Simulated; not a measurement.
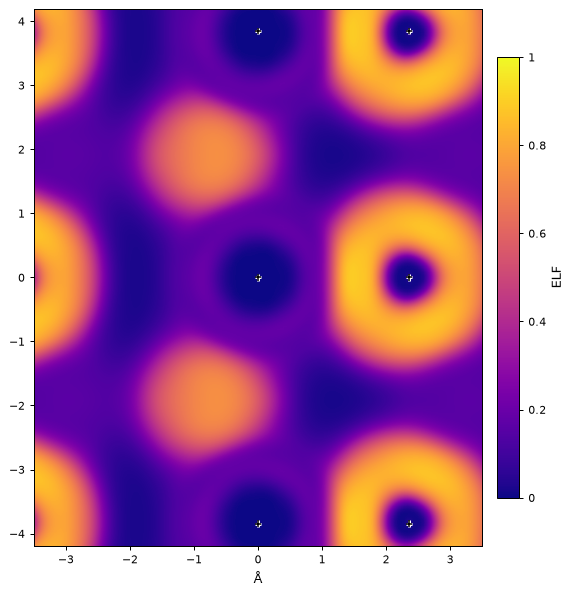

The ELF on a plane through atoms (crosses mark nuclei in the plane).

All numbers below come from an electronic-structure code, DFT PBE, scalar-relativistic, plane waves, PAW.

Candidates:
A. GaN, a = 3.22 Å, b = 3.22 Å, c = 5.24 Å, α = 90.00°, β = 90.00°, γ = 120.00°. Space group P6₃mc; a structure from a database of computed crystals, not necessarily the ambient phase.
B. ZnS, a = 3.84 Å, b = 3.84 Å, c = 6.30 Å, α = 90.00°, β = 90.00°, γ = 120.00°. Space group P6₃mc; a structure from a database of computed crystals, not necessarily the ambient phase.
C. InAs, a = 4.37 Å, b = 4.37 Å, c = 7.17 Å, α = 90.00°, β = 90.00°, γ = 120.00°. Space group P6₃mc; a structure from a database of computed crystals, not necessarily the ambient phase.

> Which system is this?

Candidate B: ZnS on the (11̄0) plane of the conventional cell, which holds Zn and S. Zn–S (2.36 Å): the ELF peaks at about 0.90 in the valence shell of S, 0.9 Å from its nucleus, and is about 0.55 at the midpoint.

Run times: 3 timed runs behind this (PBE cell relaxation; inputs of 4 atoms) needed 35 to 85 s of wall time each, on one thread of various Arm Neoverse and Intel Xeon processors. The hosts were shared with other jobs. The program was a development build.
